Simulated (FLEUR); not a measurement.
**A series of single points on Sc**

System: Sc (P6₃/mmc, 2 atoms in the cell).
Method: Kohn-Sham DFT of a periodic cell, AM05, all-electron, no spin polarisation (FLEUR MaX-R8.1 (later development tree)).

The 5 runs differ only in the geometry, by an even scaling of the cell at fixed fractional positions. The structure derives from an entry of the Crystallography Open Database.

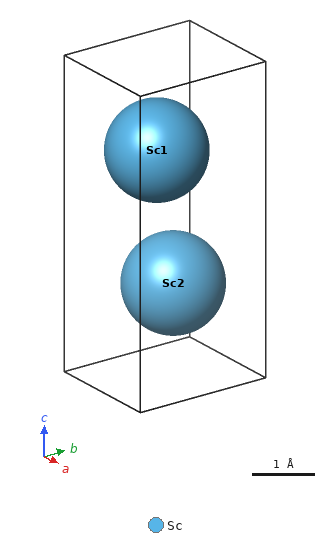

Figure 1. The structure of run 3 (spheres-only view of the cell of the calculation, seen slightly off an axis; atoms are numbered from 1 in the order of the input).

### Input of run 3
```
<?xml version="1.0" encoding="UTF-8" standalone="no"?>
<fleurInput fleurInputVersion="0.39">
   <comment>
      Sc                                                                                                  
   </comment>
   <calculationSetup>
      <cutoffs Kmax="4.1" Gmax="12.7" GmaxXC="12.7" numbands="0"/>
      <scfLoop itmax="60" minDistance="0.00001" maxIterBroyd="15" imix="Anderson" alpha="0.05" precondParam="0.0" spinf="2.0" sdNocoIR="T"/>
      <coreElectrons ctail="T" frcor="F" kcrel="0" coretail_lmax="0"/>
      <xcFunctional name="LibXC" relativisticCorrections="F">
         <LibXCName exchange="gga_x_am05" correlation="gga_c_am05"/>
      </xcFunctional>
      <magnetism jspins="1"/>
      <soc l_soc="F" theta="0.0" phi="0.0" spav="F"/>
      <expertModes spex="0" secvar="F"/>
      <geometryOptimization l_f="F" forcealpha="1.0" forcemix="BFGS" epsdisp="0.00001" epsforce="0.00001"/>
      <ldaU l_linMix="F" mixParam="0.05" spinf="1.0"/>
   </calculationSetup>
   <cell>
      <bzIntegration valenceElectrons="22.0" mode="hist" fermiSmearingEnergy="0.00183747">
         <kPointListSelection listName="default-1"/>
         <!-- k-points included here -->
         <xi:include xmlns:xi="http://www.w3.org/2001/XInclude" href="kpts.xml"> </xi:include>
      </bzIntegration>
      <!-- symmetry operations included here -->
      <xi:include xmlns:xi="http://www.w3.org/2001/XInclude" href="sym.xml"> </xi:include>
      <bulkLattice scale="1.0">
         <bravaisMatrix>
            <row-1>    6.2531037463013996     0.0000000000000000     0.0000000000000000</row-1>
            <row-2>   -3.1265518731506998     5.4153466967537449     0.0000000000000000</row-2>
            <row-3>    0.0000000000000000     0.0000000000000000     9.9650927728531791</row-3>
         </bravaisMatrix>
      </bulkLattice>
   </cell>
   <atomSpecies>
      <species name="Scandium (Sc)" element="Sc" atomicNumber="21">
         <mtSphere radius="2.66" gridPoints="879" logIncrement="0.014"/>
         <atomicCutoffs lmax="11" lnonsphr="8"/>
         <electronConfig flipSpins="F">
            <coreConfig>(1s1/2) (2s1/2) (2p1/2) (2p3/2)</coreConfig>
            <valenceConfig>(3s1/2) (3p1/2) (3p3/2) (4s1/2) (3d3/2) (3d5/2)</valenceConfig>
            <stateOccupation state="(3d3/2)" spinUp="0.200000" spinDown="0.200000"/>
            <stateOccupation state="(3d5/2)" spinUp="0.300000" spinDown="0.300000"/>
         </electronConfig>
         <energyParameters s="4" p="4" d="3" f="4"/>
         <lo type="SCLO" l="0" n="3" eDeriv="0"/>
         <lo type="SCLO" l="1" n="3" eDeriv="0"/>
         <lo type="SCLO" l="1" n="3" eDeriv="1"/>
         <lo type="SCLO" l="2" n="3" eDeriv="2"/>
         <lo type="SCLO" l="3" n="4" eDeriv="2"/>
      </species>
   </atomSpecies>
   <atomGroups>
      <atomGroup species="Scandium (Sc)">
         <relPos label="                   1">-1.000/3.000 1.000/3.000 -1.000/4.000</relPos>
         <relPos label="                   2">1.000/3.000 -1.000/3.000 1.000/4.000</relPos>
         <force calculate="T" relaxXYZ="TTT"/>
      </atomGroup>
   </atomGroups>
   <output dos="F" band="F" slice="F">
      <checks vchk="F" cdinf="F"/>
      <bandDOS minEnergy="-.5*Htr" maxEnergy="0.5*Htr" sigma="0.015" storeEVData="T"/>
      <vacuumDOS vacdos="F" integ="F" star="F" nstars="0" locx1="0.0" locy1="0.0" locx2="0.0" locy2="0.0" nstm="0" tworkf="0.0"/>
      <unfoldingBand unfoldBand="F" supercellX="1" supercellY="1" supercellZ="1"/>
      <plotting iplot="0" polar="F">
         <plot TwoD="T" vec1="  1.0  0.0  0.0" vec2="  0.0  1.0  0.0" vec3="  0.0  0.0  1.0" zero="  0.0  0.0  0.0" file="plot"/>
      </plotting>
      <chargeDensitySlicing numkpt="0" minEigenval="0.0" maxEigenval="0.0" nnne="0" pallst="F"/>
      <specialOutput eonly="F"/>
      <moessbauerParams electricFieldGradient="T" isomerShift="T" coreHyperfine="T" valenceHyperfine="T"/>
      <magneticCircularDichroism mcd="F" energyLo="-10.0" energyUp="0.0"/>
   </output>
  <!-- We include the file relax.xml here to enable relaxations (see documentation) -->
  <xi:include xmlns:xi="http://www.w3.org/2001/XInclude" href="relax.xml"> <xi:fallback/> </xi:include>
</fleurInput>
```

Run 2 has the same physical settings and fractional positions; its lattice vectors (Å) are:
```
   3.264278    0.000000    0.000000
  -1.632139    2.826948    0.000000
   0.000000    0.000000    5.202030
```

### Results, with one run withheld

```tsv
run	volume per atom (Å³)	free energy per atom, from the lowest run given (meV)
1	23.502	0.00
2	24.002	?
3	25.002	6.74
4	26.002	26.66
5	26.502	40.57
```

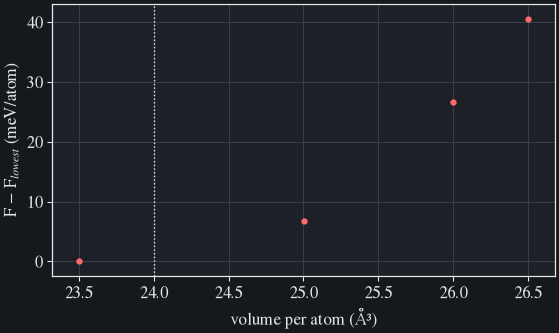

Figure 2. Free energy per atom of the runs given; the dotted line marks run 2.

Estimate the energy of run 2 from the others.

A quadratic polynomial in V^(−2/3) (the Birch–Murnaghan form), fitted to the 4 runs given, misses them by at most 0.07 meV per atom. With x = V^(−2/3) − 0.11632 Å⁻², it reads F = 9.9083 − 5474.4 x + 6.6435e+05 x² (meV per atom). At run 2 it gives −1.32 meV per atom, and the run itself gives −1.27. The fit has its minimum at 23.925 Å³ per atom, where V d²F/dV² gives 57.4 GPa. Cell shape and fractional positions are held, so this is the stiffness under even scaling; the relaxed bulk modulus wasn't computed.

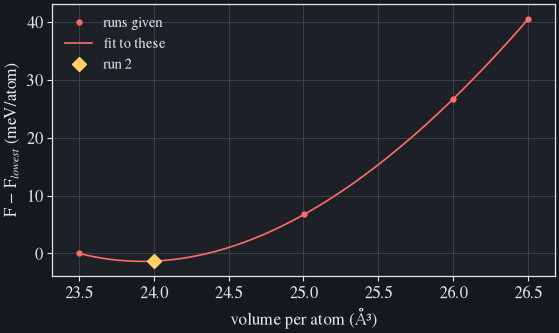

Figure 3. The fit and the withheld run.

### Output (run 2)
```
Welcome to FLEUR        (www.flapw.de)
      MaX-Release 8.1          (www.max-centre.eu)
 func_ids         135         120         135         120
The functional 'Armiento & Mattsson 05' is an exchange functional, it belongs to the 'GGA' family and is defined in the reference(s):
[1] R. Armiento and A. E. Mattsson.,  Phys. Rev. B 72, 085108 (2005)
[2] A. E. Mattsson, R. Armiento, J. Paier, G. Kresse, J. M. Wills, and T. R. Mattsson.,  J. Chem. Phys. 128, 084714 (2008)
The functional 'Armiento & Mattsson 05' is a correlation functional, it belongs to the 'GGA' family and is defined in the reference(s):
[1] R. Armiento and A. E. Mattsson.,  Phys. Rev. B 72, 085108 (2005)
[2] A. E. Mattsson, R. Armiento, J. Paier, G. Kresse, J. M. Wills, and T. R. Mattsson.,  J. Chem. Phys. 128, 084714 (2008)
 Using same functional for VXC and EXC

 ========== k-point set info ==========
 Selected k-point list: default-1
 k-point list type: mesh
 9 x 9 x 5
 Number of k points: 36

 ------------Calculation Setup---------------------------
 Number of MPI-tasks      :            1
 Number of PE/node        :            1
 Number of OMP-threads    :            1
 Most efficient MPI parallelization for:
           1           2           3           4           6           9          12          18          36
 Additional eigenvalue parallelization possible
 Number of basis functions:          455
 Approximate size of matrices (H+S) per k-point:         0.003 GB
 --------------------------------------------------------

 Iteration:     1   Distance:       3.39060898 me/bohr^3

 Iteration:     2   Distance:       3.11252581 me/bohr^3

 Iteration:     3   Distance:       1.32629659 me/bohr^3

 Iteration:     4   Distance:       0.58979092 me/bohr^3

 Iteration:     5   Distance:       0.15999074 me/bohr^3

 Iteration:     6   Distance:       0.02672817 me/bohr^3

 Iteration:     7   Distance:       0.01794673 me/bohr^3

 Iteration:     8   Distance:       0.00346360 me/bohr^3

 Iteration:     9   Distance:       0.00284783 me/bohr^3

 Iteration:    10   Distance:       0.00031436 me/bohr^3

 Iteration:    11   Distance:       0.00002403 me/bohr^3

 Iteration:    12   Distance:       0.00001786 me/bohr^3

 Iteration:    13   Distance:       0.00000198 me/bohr^3

 ********************************************************************
 Run finished successfully
 Stop message:
   all done
 ********************************************************************
```

Wall-clock times with 2 atoms in the input: AM05 equation of state (4 runs), 26 to 36 s each; AM05 band structure, 34 s. They ran on one thread of Arm Neoverse V1. Launch command of the longest: `inpgen -f crystal.txt -profile fastHighL; fleur_MPI`. This isn't a like-for-like benchmark. The hosts were shared with other jobs.
